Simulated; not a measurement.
**Al$_{2}$As$_{2}$H: geometry relaxation (part 2 of 2)**

Al$_{2}$As$_{2}$H (slab, 10 atoms in the cell); DFT PBEsol, scalar-relativistic, plane waves, PAW, no spin polarisation; cutoff 420 eV, 7×5×1 k-mesh, Gaussian smearing of 0.05 eV. The structure derives from an entry of the Crystallography Open Database. The input holds or restrains some coordinates. It belongs to a series of runs on one base structure; here: H2 put at a top As site.

Geometry of the input (Å; fractional positions):
```
4.0125  0.0000  0.0000
0.0000  5.6746  0.0000
0.0000  0.0000  25.0188
Al 0.5000  0.5000  0.3397
As 0.0000  0.2500  0.3397
Al 0.0000  0.0000  0.4199
As 0.5000  0.7500  0.4199
Al 0.5000  0.5024  0.5037
As 0.0000  0.2549  0.5004
Al 0.0000  -0.0744  0.5609
As 0.5000  0.7192  0.5886
H  0.5000  0.7192  0.6725
H  0.6662  0.6588  0.6725
```

```
WARN: The output density's exchange-correlation potential varies sharply where the density is thin. Do not read a vacuum level from v_tot or v_xc, or from such a field of the output density. On a cell that repeats whose density bears no net charge and no dipole along the vacuum's axis use v_es (v_loc + v_h of the components); under efield.dipole_correction with no amplitude use v_es + v_field, which holds any external_charges[].barrier, or the levels of the report's work_function block, which leave it out; under a non-zero efield.amplitude the vacuum is tilted and has no level; on a cell that repeats and bears such a dipole with no correction it is tilted too, and efield.dipole_correction with no amplitude gives each side of its ramp a level where efield: is served; in a cell that repeats whose density bears a net charge (total_charge, or a fill off its count) it is curved and has none; of a slab under crystal.periodic whose density bears no net charge use v_es, which has a level on each side, short of where the two are joined; of another it falls or rises all the way out and has none; of a slab beside external_charges read slab_vacuum_level instead, which it has where they leave it neutral. The grid or the basis barely resolves most such structure, and the values can differ between equally converged runs; as a rule a tighter scf.convergence.dr2_threshold does not remove it. Where the density itself ripples (under the LDA too) a higher basis.ecutwfc lessens it. The files hold the spikes' plane waves up to the density's cutoff. Files: v_tot_of_output_density and the like, and their columns of v_z.tsv (output.write_potential); v_xc_of_output_density and the like, and their columns of v_comp_z.tsv (output.write_potential_components). Measured: with its Gaussian average of σ = 0.25 Å subtracted twice, the exchange-correlation potential is over 0.1 eV at 2110 of the grid points where the equally averaged density (valence and model cores) is under 1e-3 e/Å³, and 1.38 eV at the most among them, at an averaged density of 1.9e-4 e/Å³. The input density's (outcome.potential() and, of a run that writes arrays, v_tot and v_xc) is over 0.1 eV, so measured, at 2066 points of its own thin density, 1.37 eV at the most. See output.write_potential in the manual, Limitations
SCF converged after 3 iterations
Free energy (F): -21381.992040 eV
Harris-Foulkes:  -21381.992040 eV  (|F-HF|=2.44e-9)
Internal energy: -21381.992040 eV  (E = F + TS)
E sigma→0 (E₀):  -21381.992040 eV
Fermi energy:    -0.916834 eV
Dipole field:    D = -0.014451 V/Å  (p = -0.045493 e·Å, saw-weighted, corrected)
Work function:   Φ+ = 4.7806 eV   Φ− = 4.4190 eV
Levels:          The Fermi level and band energies are counted from a zero that moves with the ramp; work functions are not
--- Per-component energies (eV) ---
  E_band       = -1627.848510
  E_kinetic    = 525.651424
  E_local      = -48135.257164  (includes V_loc(G=0)·N_el)
  E_nonlocal   = -2627.763677
  E_hartree    = 24076.353009
  E_xc         = -484.739120
  E_vxc        = -449.630985  (∫ρ·V_xc dr)
  E_paw        = -8992.457260  (= ΣΔE_a)
  E_vpaw       = 907.447398  (= ΣTr[D̂ρ^β])
  E_aug_tail   = -0.002410  (compensation charges beyond the density's cutoff)
  E_efield     = 0.000329  (sawtooth field / dipole correction)
  E_vefield    = -1.013945  (∫n·V_field dr)
  E_ewald      = 14252.280558
  E_core_change = 3.942271  (= ΣΔE_core)
  E_smearing   = -0.000000  (= −TS)
  E_closure    = 0.000000  (closes the sum)
  Σ components = -21381.992040   (vs F -21381.992040, Δ=0.00e0)
--- Forces (eV/Å), atoms counted from 1 ---
  atom   1  Al    -0.00014235    -1.10573137     1.38308702
  atom   2  As    -0.00021698     0.37775763    -1.18977439
  atom   3  Al    -0.00068358     0.41539772     0.04260196
  atom   4  As    -0.00098456     0.31202053    -0.23505271
  atom   5  Al     0.00013416    -0.00094055    -0.00041948
  atom   6  As    -0.00030038     0.00019064     0.00142986
  atom   7  Al     0.00134783     0.00114538    -0.00264133
  atom   8  As    -0.00102600     0.00034970     0.00146921
  atom   9  H      0.00957602     0.00256174     0.02234056
  atom  10  H     -0.00781337    -0.00273682    -0.02298707
  max |Σ_I F_I| component: 1.09e-4 eV/Å
--- Band table (eV; the first three rows and the last of 18) ---
  k-point 0: bands = ["-35.9823", "-35.9735", "-35.9695", "-35.9559", "-35.9489", "-35.9412", "-35.9335", "-35.9287", "-35.9171", "-35.9080", "-35.6429", "-35.6300", "-35.6084", "-35.5976", "-35.5887", "-35.4752", "-35.4706", "-35.4045", "-35.3850", "-35.3698", "-13.0007", "-12.1304", "-11.3845", "-11.1209", "-6.6238", "-6.3064", "-5.7986", "-4.9545", "-4.2276", "-3.5824", "-3.3708", "-3.2064", "-2.6067", "-2.2484", "-1.8444", "-1.5400", "-1.4726", "-0.3680", "0.2667", "1.0092", "1.4380", "1.8186", "2.2607", "2.7808", "3.1451", "3.2580", "3.3807"]
  k-point 1: bands = ["-35.9823", "-35.9735", "-35.9695", "-35.9559", "-35.9489", "-35.9412", "-35.9335", "-35.9287", "-35.9171", "-35.9080", "-35.6429", "-35.6300", "-35.6084", "-35.5976", "-35.5887", "-35.4752", "-35.4706", "-35.4045", "-35.3850", "-35.3698", "-12.8816", "-12.0755", "-11.5240", "-11.2501", "-6.4895", "-6.2776", "-6.1034", "-5.0373", "-3.8136", "-3.7081", "-3.2460", "-3.0867", "-2.5396", "-2.1939", "-1.9421", "-1.6824", "-1.4965", "-0.1197", "0.4355", "0.9937", "1.4257", "1.7209", "2.0352", "2.6366", "3.2946", "3.3684", "3.5571"]
  k-point 2: bands = ["-35.9823", "-35.9735", "-35.9695", "-35.9559", "-35.9489", "-35.9412", "-35.9335", "-35.9287", "-35.9171", "-35.9080", "-35.6429", "-35.6300", "-35.6084", "-35.5976", "-35.5887", "-35.4752", "-35.4706", "-35.4045", "-35.3850", "-35.3698", "-12.5477", "-12.1186", "-11.7760", "-11.4275", "-6.5836", "-6.2648", "-6.0223", "-5.1677", "-4.3219", "-2.9730", "-2.8940", "-2.6672", "-2.4367", "-2.2984", "-2.0574", "-1.9475", "-1.4852", "-0.2683", "0.7193", "1.0242", "1.5003", "1.6843", "2.2989", "2.6803", "3.0428", "3.2815", "3.4113"]
  k-point 17: bands = ["-35.9817", "-35.9734", "-35.9698", "-35.9563", "-35.9482", "-35.9410", "-35.9339", "-35.9285", "-35.9160", "-35.9083", "-35.6419", "-35.6303", "-35.6088", "-35.5975", "-35.5883", "-35.4743", "-35.4709", "-35.4044", "-35.3853", "-35.3693", "-11.9614", "-11.6276", "-11.1745", "-10.8584", "-6.6155", "-6.3707", "-6.2355", "-6.1314", "-5.9450", "-4.2813", "-4.0044", "-3.6436", "-3.3430", "-3.0957", "-2.7810", "-2.2217", "-1.4599", "-0.3686", "0.0242", "1.2278", "1.6001", "1.7465", "2.0563", "2.8162", "3.1545", "3.7831", "4.1098"]
--- Relaxed structure (21 steps of the walk, 20 accepted, 0 SCFs on fresh bases) ---
  F+E_penalty+E_count = -21381.99203954 eV   max|allowed force component| = 2.299e-2 eV/Å
  atoms:
    - { symbol: Al, position: [0.5, 0.5, 0.3397442611] }
    - { symbol: As, position: [0.0, 0.25, 0.3397442611] }
    - { symbol: Al, position: [0.0, 0.0, 0.4199348117] }
    - { symbol: As, position: [0.5, 0.75, 0.4199348117] }
    - { symbol: Al, position: [0.4995861658202164, 0.5021556452218805, 0.5037196220603564] }
    - { symbol: As, position: [-0.0004007892202700707, 0.25455636036232804, 0.5003378973482121] }
    - { symbol: Al, position: [-0.000861000720788088, -0.07416548867564741, 0.561087655571993] }
    - { symbol: As, position: [0.49914989669871024, 0.7195387965935336, 0.5885526972391802] }
    - { symbol: H, position: [0.7175043016276763, 0.6670891956673752, 0.7093083899836048] }
    - { symbol: H, position: [0.792977822316721, 0.679213205371539, 0.7370794431494387] }
```

## Trajectory as extended XYZ (Å, eV, eV/Å), 10 of the 21 frames kept, from step=1 to step=21
```
10
Lattice="4.0125 0.0000 0.0000 0.0000 5.6746 0.0000 0.0000 0.0000 25.0188" Properties=species:S:1:pos:R:3:forces:R:3 step=1 energy=-21381.15267
Al    2.0063    2.8373    8.5000    0.0038  -1.0513   1.3703
As    0.0000    1.4186    8.5000   -0.0025   0.3413  -1.1391
Al    0.0000    0.0000   10.5063   -0.0029   0.3659  -0.0255
As    2.0063    4.2559   10.5063    0.0046   0.2801  -0.2793
Al    2.0063    2.8509   12.6030   -0.0694   0.1254  -0.2456
As    0.0000    1.4463   12.5192   -0.0141   0.0019   0.0936
Al    0.0000   -0.4221   14.0336    0.0445  -0.0124  -0.2983
As    2.0063    4.0813   14.7263   -0.3428   0.0599  -1.7322
H     2.0063    4.0813   16.8263   -0.0692   0.0875   1.1178
H     2.6732    3.7382   16.8263    0.4478  -0.1993   1.1393
10
Lattice="4.0125 0.0000 0.0000 0.0000 5.6746 0.0000 0.0000 0.0000 25.0188" Properties=species:S:1:pos:R:3:forces:R:3 step=3 energy=-21381.76260
Al    2.0063    2.8373    8.5000    0.0002  -1.0645   1.3704
As    0.0000    1.4186    8.5000   -0.0030   0.3432  -1.1817
Al    0.0000    0.0000   10.5063   -0.0079   0.3447  -0.0847
As    2.0063    4.2559   10.5063   -0.0076   0.4378  -0.6185
Al    1.9890    2.8289   12.5098   -0.0134  -0.0717  -0.1277
As   -0.0160    1.4627   12.4848   -0.0211   0.0346  -0.0504
Al   -0.0336   -0.4164   13.9324   -0.0804  -0.0146  -0.1021
As    1.9625    4.0961   14.5375    0.0335   0.0207   0.2760
H     2.0645    4.0624   17.1817    0.0809  -0.0304   0.2339
H     2.7374    3.7134   17.2031    0.0200  -0.0007   0.2826
10
Lattice="4.0125 0.0000 0.0000 0.0000 5.6746 0.0000 0.0000 0.0000 25.0188" Properties=species:S:1:pos:R:3:forces:R:3 step=5 energy=-21381.90997
Al    2.0063    2.8373    8.5000   -0.0013  -1.0929   1.3778
As    0.0000    1.4186    8.5000   -0.0023   0.3661  -1.1921
Al    0.0000    0.0000   10.5063   -0.0077   0.4063   0.0080
As    2.0063    4.2559   10.5063   -0.0093   0.3701  -0.4103
Al    1.9878    2.8461   12.5608   -0.0059  -0.0638  -0.0339
As   -0.0175    1.4546   12.5055   -0.0095  -0.0010  -0.0460
Al   -0.0280   -0.4291   13.9791   -0.0446   0.0099  -0.0228
As    1.9720    4.0834   14.6472    0.0290   0.0193   0.1031
H     2.1671    4.0163   17.5098    0.0665  -0.0294   0.0867
H     2.8381    3.6687   17.5875   -0.0158   0.0156   0.1281
10
Lattice="4.0125 0.0000 0.0000 0.0000 5.6746 0.0000 0.0000 0.0000 25.0188" Properties=species:S:1:pos:R:3:forces:R:3 step=8 energy=-21381.97500
Al    2.0063    2.8373    8.5000   -0.0030  -1.1029   1.3826
As    0.0000    1.4186    8.5000   -0.0022   0.3762  -1.1907
Al    0.0000    0.0000   10.5063   -0.0087   0.4050   0.0245
As    2.0063    4.2559   10.5063   -0.0142   0.3077  -0.2456
Al    1.9816    2.8449   12.5982    0.0028   0.0144  -0.0077
As   -0.0242    1.4429   12.5153    0.0030   0.0026   0.0091
Al   -0.0335   -0.4285   14.0255    0.0091   0.0115  -0.0077
As    1.9731    4.0811   14.7170   -0.0036  -0.0110   0.0004
H     2.4268    4.0294   17.9091    0.0353  -0.0190   0.0043
H     3.0812    3.7152   18.1337   -0.0188   0.0153   0.0302
10
Lattice="4.0125 0.0000 0.0000 0.0000 5.6746 0.0000 0.0000 0.0000 25.0188" Properties=species:S:1:pos:R:3:forces:R:3 step=10 energy=-21381.98327
Al    2.0063    2.8373    8.5000   -0.0012  -1.1040   1.3823
As    0.0000    1.4186    8.5000   -0.0009   0.3763  -1.1903
Al    0.0000    0.0000   10.5063   -0.0036   0.4086   0.0293
As    2.0063    4.2559   10.5063   -0.0057   0.3163  -0.2516
Al    1.9963    2.8477   12.5976    0.0007   0.0060  -0.0008
As   -0.0098    1.4452   12.5147    0.0011   0.0142  -0.0017
Al   -0.0133   -0.4206   14.0287   -0.0015  -0.0096   0.0016
As    1.9925    4.0852   14.7149    0.0035  -0.0051   0.0264
H     2.5820    3.9768   17.9781    0.2715  -0.1131   0.1759
H     3.1747    3.7448   18.4113   -0.2640   0.1101  -0.1713
10
Lattice="4.0125 0.0000 0.0000 0.0000 5.6746 0.0000 0.0000 0.0000 25.0188" Properties=species:S:1:pos:R:3:forces:R:3 step=12 energy=-21381.98979
Al    2.0063    2.8373    8.5000   -0.0010  -1.1065   1.3822
As    0.0000    1.4186    8.5000   -0.0007   0.3783  -1.1913
Al    0.0000    0.0000   10.5063   -0.0028   0.4195   0.0432
As    2.0063    4.2559   10.5063   -0.0046   0.3124  -0.2367
Al    1.9982    2.8495   12.6019    0.0023  -0.0063   0.0028
As   -0.0079    1.4451   12.5177    0.0012  -0.0084  -0.0010
Al   -0.0104   -0.4257   14.0314    0.0009   0.0192   0.0029
As    1.9957    4.0827   14.7243    0.0011  -0.0052  -0.0009
H     2.7097    3.9233   17.8754   -0.0007  -0.0101  -0.0173
H     3.1344    3.7907   18.4909    0.0043   0.0071   0.0160
10
Lattice="4.0125 0.0000 0.0000 0.0000 5.6746 0.0000 0.0000 0.0000 25.0188" Properties=species:S:1:pos:R:3:forces:R:3 step=14 energy=-21381.99080
Al    2.0063    2.8373    8.5000   -0.0001  -1.1057   1.3828
As    0.0000    1.4186    8.5000   -0.0002   0.3782  -1.1896
Al    0.0000    0.0000   10.5063   -0.0007   0.4188   0.0462
As    2.0063    4.2559   10.5063   -0.0009   0.3144  -0.2330
Al    2.0045    2.8514   12.6039   -0.0001   0.0030   0.0024
As   -0.0016    1.4465   12.5178   -0.0004   0.0039  -0.0071
Al   -0.0026   -0.4164   14.0384   -0.0032  -0.0178   0.0058
As    2.0032    4.0860   14.7263    0.0026   0.0061  -0.0057
H     2.7460    3.8313   17.8416    0.0949  -0.0053   0.1310
H     3.1597    3.8265   18.4851   -0.0919   0.0043  -0.1337
10
Lattice="4.0125 0.0000 0.0000 0.0000 5.6746 0.0000 0.0000 0.0000 25.0188" Properties=species:S:1:pos:R:3:forces:R:3 step=17 energy=-21381.99179 accepted=F
Al    2.0063    2.8373    8.5000   -0.0002  -1.1056   1.3830
As    0.0000    1.4186    8.5000   -0.0002   0.3778  -1.1899
Al    0.0000    0.0000   10.5063   -0.0006   0.4157   0.0421
As    2.0063    4.2559   10.5063   -0.0009   0.3100  -0.2322
Al    2.0047    2.8487   12.6029   -0.0006   0.0054   0.0007
As   -0.0016    1.4445   12.5180    0.0012  -0.0030  -0.0001
Al   -0.0028   -0.4222   14.0362    0.0016   0.0062  -0.0001
As    2.0036    4.0837   14.7252   -0.0017  -0.0063  -0.0014
H     2.8504    3.7861   17.7721    0.0390   0.0098   0.0924
H     3.1466    3.8567   18.4721   -0.0377  -0.0099  -0.0945
10
Lattice="4.0125 0.0000 0.0000 0.0000 5.6746 0.0000 0.0000 0.0000 25.0188" Properties=species:S:1:pos:R:3:forces:R:3 step=19 energy=-21381.99199
Al    2.0063    2.8373    8.5000   -0.0001  -1.1058   1.3831
As    0.0000    1.4186    8.5000   -0.0002   0.3778  -1.1899
Al    0.0000    0.0000   10.5063   -0.0006   0.4157   0.0428
As    2.0063    4.2559   10.5063   -0.0009   0.3120  -0.2348
Al    2.0048    2.8497   12.6026    0.0002  -0.0021  -0.0008
As   -0.0014    1.4445   12.5179   -0.0004  -0.0002   0.0019
Al   -0.0032   -0.4210   14.0378    0.0015   0.0025  -0.0031
As    2.0032    4.0830   14.7251   -0.0012   0.0003   0.0018
H     2.8641    3.7858   17.7569    0.0164   0.0041   0.0371
H     3.1671    3.8549   18.4522   -0.0146  -0.0042  -0.0382
10
Lattice="4.0125 0.0000 0.0000 0.0000 5.6746 0.0000 0.0000 0.0000 25.0188" Properties=species:S:1:pos:R:3:forces:R:3 step=21 energy=-21381.99204
Al    2.0063    2.8373    8.5000   -0.0001  -1.1057   1.3831
As    0.0000    1.4186    8.5000   -0.0002   0.3778  -1.1898
Al    0.0000    0.0000   10.5063   -0.0007   0.4154   0.0426
As    2.0063    4.2559   10.5063   -0.0010   0.3120  -0.2351
Al    2.0046    2.8495   12.6025    0.0001  -0.0009  -0.0004
As   -0.0016    1.4445   12.5179   -0.0003   0.0002   0.0014
Al   -0.0035   -0.4209   14.0378    0.0013   0.0011  -0.0026
As    2.0029    4.0831   14.7249   -0.0010   0.0003   0.0015
H     2.8790    3.7855   17.7461    0.0096   0.0026   0.0223
H     3.1819    3.8543   18.4409   -0.0078  -0.0027  -0.0230
```

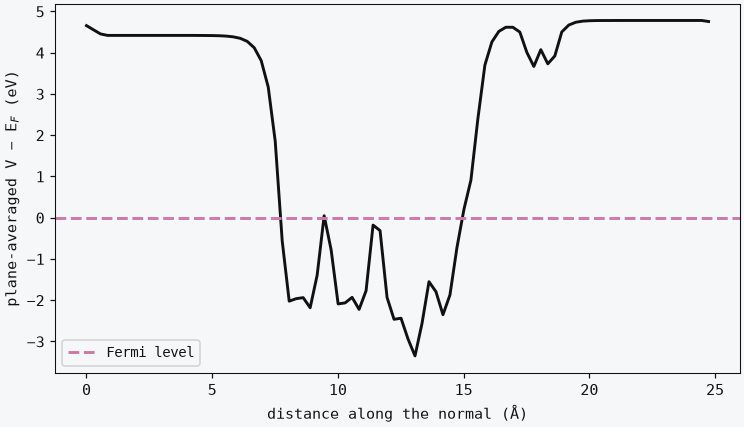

*Plane average of the electrostatic potential energy of an electron across the cell, from the Fermi level.*

The vacuum level lies 4.78 eV above the Fermi level on the upper side and 4.42 eV on the lower.

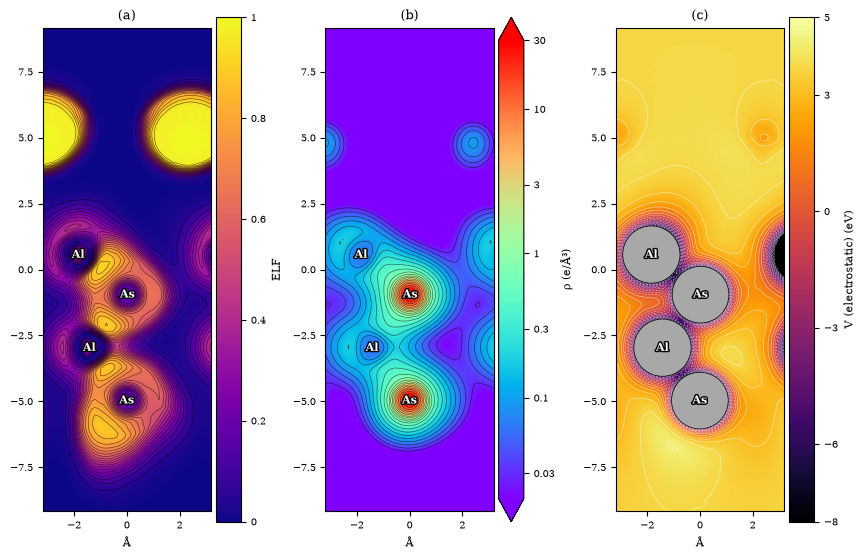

*(a) electron localisation function; (b) valence pseudo-density; (c) electrostatic potential (local pseudopotential plus Hartree) felt by an electron on the (100) plane of the calculation cell, a cut from vacuum to vacuum. Grey discs, where drawn, cover atomic cores.*

Al–As (2.41 Å): the density is about 0.5 e/Å³ at the midpoint; the ELF peaks at about 0.90 between the atoms (localised, shared-pair bonding). The density dies away to nearly zero in the vacuum. In a PAW calculation such maps are meaningful between the atoms, not at the nuclei.

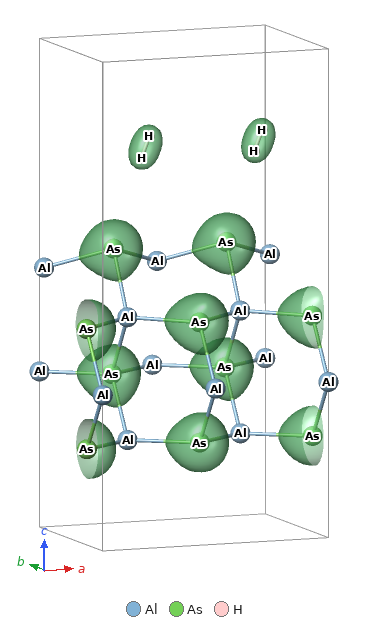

*Isosurface of the valence pseudo-density at 0.5 e/Å³ (green), seen slightly off an axis. Sticks mark near contacts.*

At this value the density breaks into separate islands; it holds about 65 % of the electrons treated as valence. It is pinched off along the Al–As (2.41 Å), Al–As (2.45 Å) and Al–As (2.52 Å) contacts. On the grid the lowest density along these lines, outside the cores, is 1.7 e/Å³ (H–H, 0.76 Å), 0.38 e/Å³ (Al–As, 2.41 Å), 0.35 e/Å³ (Al–As, 2.45 Å) and 0.3 e/Å³ (Al–As, 2.52 Å).

Timing: the PBEsol relaxation behind this (10 atoms in its input) took 5 min of wall time on 4 threads of Intel Xeon Platinum 8259CL (Skylake/Cascade Lake), with a peak memory of 1.3 GiB. Command: `dft run input.yaml --threads 4 --pin off --max-ram 10240MiB --backend cpu --events-out ev --progress --plain --runs-dir out`. The host was shared, and the program was a development build.
